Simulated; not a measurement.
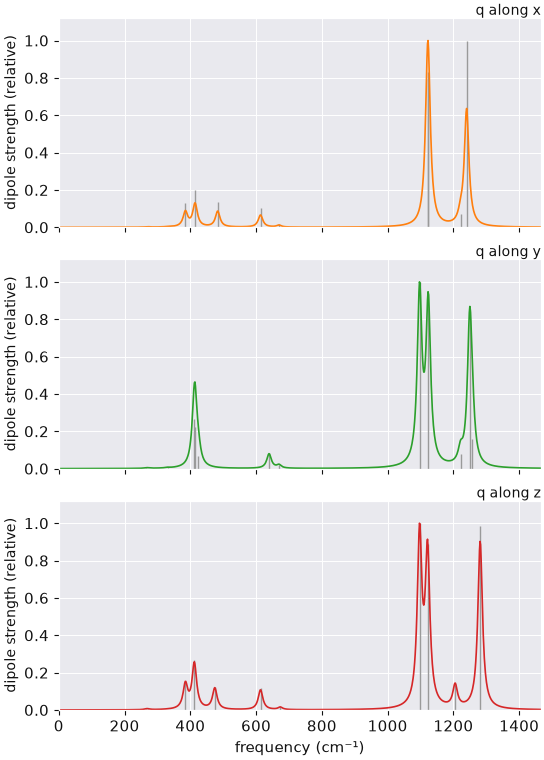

The plot gives the computed polar optical modes, transverse and longitudinal, for each direction of approach to the zone centre for SiO₂, space group Imma (No. 74). Lines are broadened by Lorentzians of 17 cm⁻¹ full width; each panel is scaled to its strongest line. Modes with imaginary frequency are left out of the spectrum.

The given structure:
```
Si O
1.0
    -2.61517    4.72117    4.44242
     2.61517   -4.72117    4.44242
     2.61517    4.72117   -4.44242
Si O
4 8
Cartesian
  0.0000 0.7806 7.4958
  0.0000 5.5018 1.3890
  2.6152 3.9406 -3.0534
  2.6152 -0.7806 3.0534
  2.6152 -2.3606 3.3408
  0.0000 7.0818 1.1016
  1.3076 5.0869 2.2212
  1.3076 4.3555 -2.2212
  1.3076 -0.3657 2.2212
  -1.3076 5.0869 2.2212
  0.0000 0.0000 0.0000
  0.0000 4.7212 0.0000
```

How it was computed, with an electronic-structure code: optical phonons of an insulator on the approach to the zone centre along x, y and z with the field of polar modes, imaginary frequencies are negative; plane waves with PAW datasets. Level: LDA, no spin polarisation.

- wave cutoff: 420 eV
- k mesh: 6×6×6
- occupations: fixed
- pressure: 0 GPa

> Where do the polar lines stronger than 2 % of the strongest lie for each direction?

Along x the polar lines lie at 385.0, 414.4, 483.2, 613.4, 1121.3, 1123.5, 1221.6, 1240.1 cm⁻¹; along y the polar lines lie at 412.2, 414.4, 424.5, 639.4, 1097.1, 1123.5, 1221.6, 1249.7, 1257.6 cm⁻¹; along z the polar lines lie at 385.0, 412.2, 474.4, 613.4, 1097.1, 1121.3, 1205.2, 1281.3 cm⁻¹.

The LDA phonon run behind this took 19 min (wall time) on 4 threads of Intel Xeon at 2.5 GHz (Skylake/Cascade Lake), with a peak memory of 4.1 GiB. The command was `dft run input.yaml --threads 4 --pin off --max-ram 12288MiB --backend cpu --events-out ev --progress --plain --runs-dir out`. The host was shared, and the program was a development build.
